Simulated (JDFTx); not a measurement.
# Energy of Li along an even scaling of the cell

System: Li (Fm-3m, 1 atom in the cell).
Method: Kohn-Sham DFT of a periodic cell, PBE, PseudoDojo-SR-PBE-0.5-standard, no spin polarisation (JDFTx 1.7.0 (patched build)).

The 7 runs differ only in the geometry, by an even scaling of the cell at fixed fractional positions. The structure derives from an entry of the Crystallography Open Database.

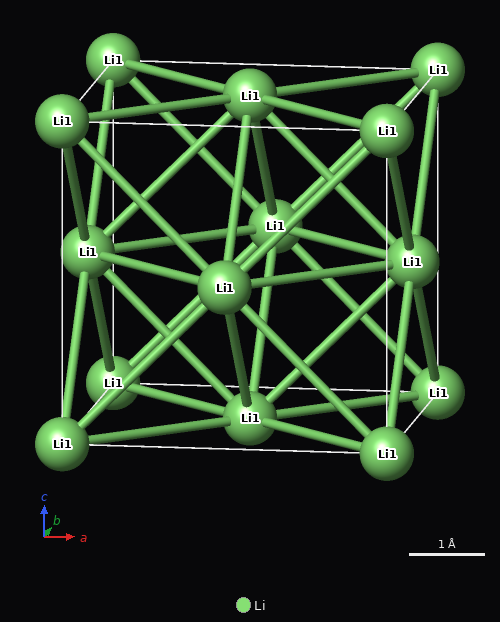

Figure 1. The structure of run 4 (ball-and-stick view of the cell 4 times as large as that of the calculation, set on its symmetry axes, seen at an oblique angle; atoms are numbered from 1 in the order of the input).

### Input of run 4
```
lattice \
    0.0000000000     4.1611769264     4.1611769264 \
    4.1611769264     0.0000000000     4.1611769264 \
    4.1611769264     4.1611769264     0.0000000000
coords-type Lattice
ion Li     0.0000000000     0.0000000000     0.0000000000 1

ion-species pseudo/Li.upf
elec-cutoff 37
elec-ex-corr gga-PBE
kpoint-folding 10 10 10
elec-smearing Fermi 0.0018374661
elec-n-bands 6
electronic-SCF nIterations 100 energyDiffThreshold 1e-08
electronic-minimize nIterations 30 energyDiffThreshold 1e-7
forces-output-coords Cartesian

dump-name run.$VAR
dump End Ecomponents EigStats BandEigs Kpoints Forces Stress ElecDensity Dtot KEdensity
```

Command:
```bash
jdftx -c 1 -i Li.in -o Li.out
```

Run 5 differs from it as follows:
```diff
-    0.0000000000     4.1611769264     4.1611769264 \
-    4.1611769264     0.0000000000     4.1611769264 \
-    4.1611769264     4.1611769264     0.0000000000
+    0.0000000000     4.1887351927     4.1887351927 \
+    4.1887351927     0.0000000000     4.1887351927 \
+    4.1887351927     4.1887351927     0.0000000000
```

### Results, with one run withheld

| run | volume per atom (Å³) | free energy per atom, from the lowest run given (meV) | pressure (GPa) |
| --- | --- | --- | --- |
| 1 | 20.073 | 0.00 | 0.11 |
| 2 | 20.500 | 0.05 | −0.19 |
| 3 | 20.927 | 0.83 | −0.44 |
| 4 | 21.354 | 2.28 | −0.68 |
| 5 | 21.781 | ? | ? |
| 6 | 22.208 | 6.98 | −1.10 |
| 7 | 22.635 | 10.12 | −1.29 |

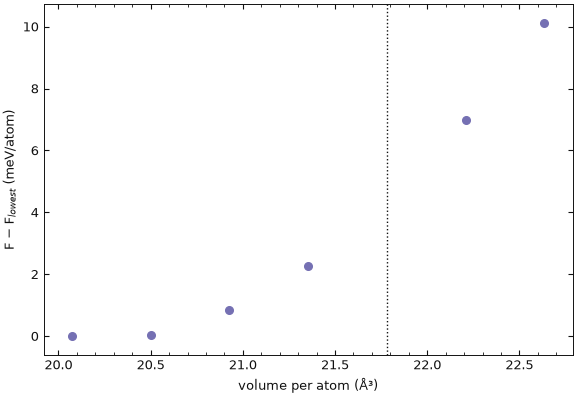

Figure 2. Free energy per atom of the runs given; the dotted line marks run 5.

What should run 5 give?

A cubic polynomial in V^(−2/3) (the Birch–Murnaghan form), fitted to the 6 runs given, misses them by under 0.01 meV per atom. With x = V^(−2/3) − 0.13034 Å⁻², it reads F = 1.8744 − 927.49 x + 1.1175e+05 x² − 3.1016e+05 x³ (meV per atom). At run 5 it gives 4.35 meV per atom, and the run itself gives 4.35. The slope of the fit gives a pressure −dF/dV of −0.88 GPa there, and the run prints −0.90 GPa. The fit has its minimum at 20.258 Å³ per atom, where V d²F/dV² gives 13.7 GPa: the bulk modulus at this level, since symmetry fixes the shape and the positions.

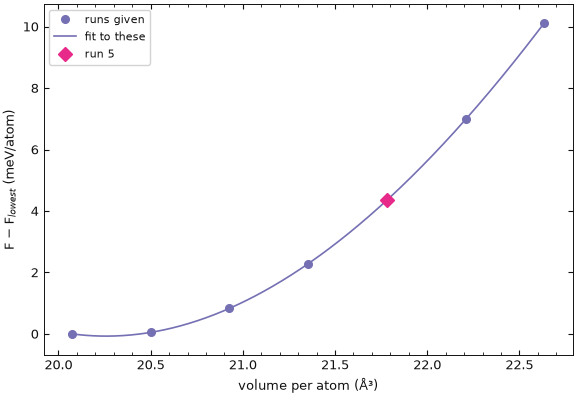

Figure 3. The fit and the withheld run.

### Some lines of the output (run 5)
```
[...]
unit cell volume = 146.987
     Etot =       -7.2039921227029247
        F =       -7.2041600632058618
	HOMO-LUMO gap: +0.007168
	Optical gap  : +0.132187 at state 11 ( [ +0.000000 +0.100000 -0.400000 ] spin 0 )
```

Timing: 7 timed runs behind this (PBE equation of state) needed 4.3 to 8.5 s of wall time each (median 7.9 s), on one thread of Intel Xeon Platinum 8375C (Ice Lake). The hosts were shared, so the times are rough.
